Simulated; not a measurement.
System: AlGa₃N₄, space group Pm (No. 6).

Structure:
```xyz
8
Lattice="5.1389 0.0000 0.0000 0.0000 3.1634 0.0000 -0.0037 0.0000 5.4770" Properties=species:S:1:pos:R:3 pbc="T T T"
Al    0.0005    1.5817    3.6548
Ga    2.5640    1.5817    1.8351
Ga    2.5625    0.0000    4.5539
Ga    5.1376    0.0000    0.9102
N     0.6124    1.5817    1.8655
N     0.5999    0.0000    4.5236
N     3.1867    0.0000    0.9103
N     3.2440    1.5817    3.6546
```

Method: biaxial strain in the xy plane and strain along z of a crystal, fractional coordinates fixed, by plane-wave density functional theory with PAW datasets, free energies less that of the undisturbed cell, pressure positive in compression. Level: r2SCAN, no spin polarisation.

wave cutoff 500 eV; k mesh 6×8×4; occupations Gaussian; smearing width 0.05 eV; k shift (0, 0, 0) (mesh steps); start relaxed.

What does the calculation give for the map of the energy change and pressure over strain zz and strain xx = yy? The grid: strain zz −0.03, −0.015, 0, 0.015, 0.03 ; strain xx = yy −0.03, −0.015, 0, 0.015, 0.03.

At the origin the energy is lower than all eight neighbouring grid points, so a minimum lies at or close to the given structure. The energy change is least, 0.00 meV/atom, at strain zz of 0 and strain xx = yy of 0, and largest, 62.21 meV/atom, at strain zz of −0.03 and strain xx = yy of −0.03. Near the origin the softest direction lies along strain zz, turned by about 15° so that strain xx = yy takes the opposite sign; the curvature across the valley is 2.8 times that along it. The pressure is least, −14.76 GPa, at strain zz of 0.03 and strain xx = yy of 0.03, and largest, 22.19 GPa, at strain zz of −0.03 and strain xx = yy of −0.03.

Energy change (meV/atom); rows strain xx = yy, columns strain zz:
```tsv
	-0.03	-0.015	0	0.015	0.03
-0.03	62.21	44.67	35.12	32.75	36.82
-0.015	29.00	14.81	8.41	9.01	15.88
0	14.65	3.52	0.00	3.28	12.67
0.015	16.96	8.66	7.75	13.47	25.13
0.03	33.95	28.24	29.73	37.67	51.38
```

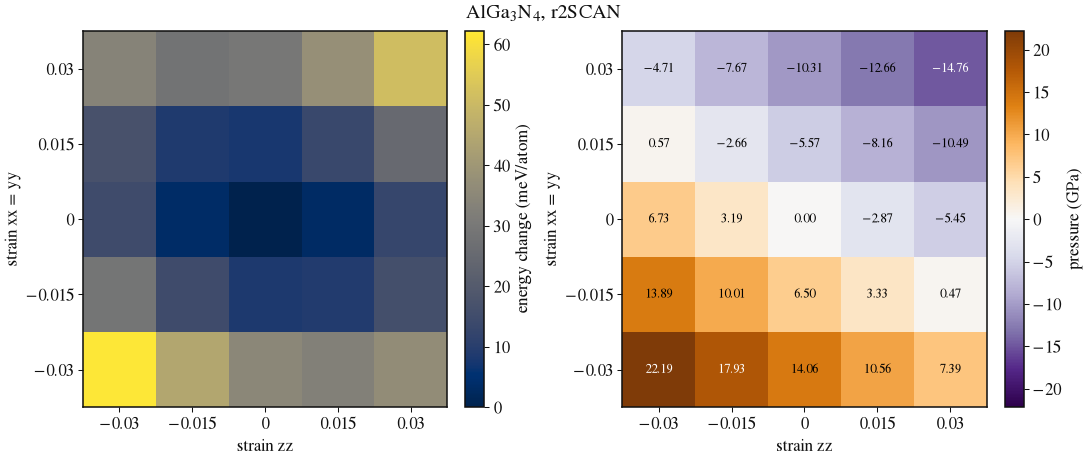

Cost: 25 of the runs behind this (r2SCAN single point; inputs of 8 atoms) needed 6.2 to 11 s of wall time each (median 7 s), on 2 threads of AMD EPYC 9R45 (Zen 5). Launch command: `dft run input.yaml --threads 2 --pin off --max-ram 5120MiB --backend cpu --events-out ev --progress --plain --runs-dir out`. The hosts were shared, and the program was a development build.
